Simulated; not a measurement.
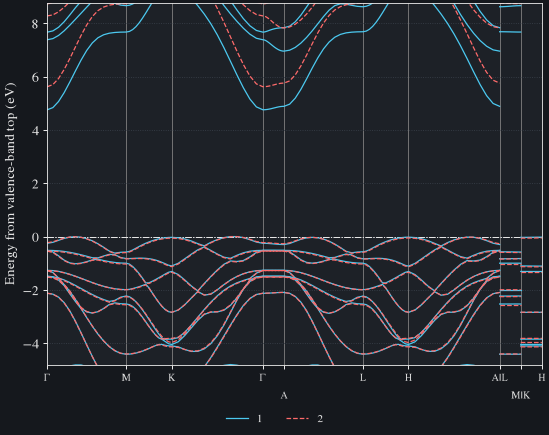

Band structures of Al₂O₃, space group P-6m2, 5 atoms in the cell (a = 2.884 Å, c = 9.337 Å (hexagonal axes)), by two methods on the same cell. Each is counted from its own valence-band top.

Which curve is which? The methods: LDA, r2SCAN.

Answer. 1 is LDA; 2 is r2SCAN. LDA gives a gap of 4.76 eV along the path and r2SCAN gives a gap of 5.62 eV along the path.

Settings. LDA: built-in PAW, no spin polarisation, no spin-orbit coupling, 11×11×3 k mesh, 420 eV cutoff, Fermi-Dirac smearing of 0.05 eV. r2SCAN: built-in PAW, no spin polarisation, no spin-orbit coupling, 11×11×3 k mesh, 500 eV cutoff, Fermi-Dirac smearing of 0.05 eV.

The cell is at −7 GPa in LDA and −5 GPa in r2SCAN. The PAW data sets were made with another functional. LDA, GGA and most meta-GGA functionals understate gaps. The usual form of Al2O3 is corundum.

Wall time of the runs with 5 atoms in the input: LDA band structure, 9 s on one thread of Intel Xeon at 2.3 GHz; r2SCAN band structure, 13 s on 2 threads of Arm Neoverse V2. This isn't a like-for-like benchmark. The hosts were shared with other jobs. The program was a development build.
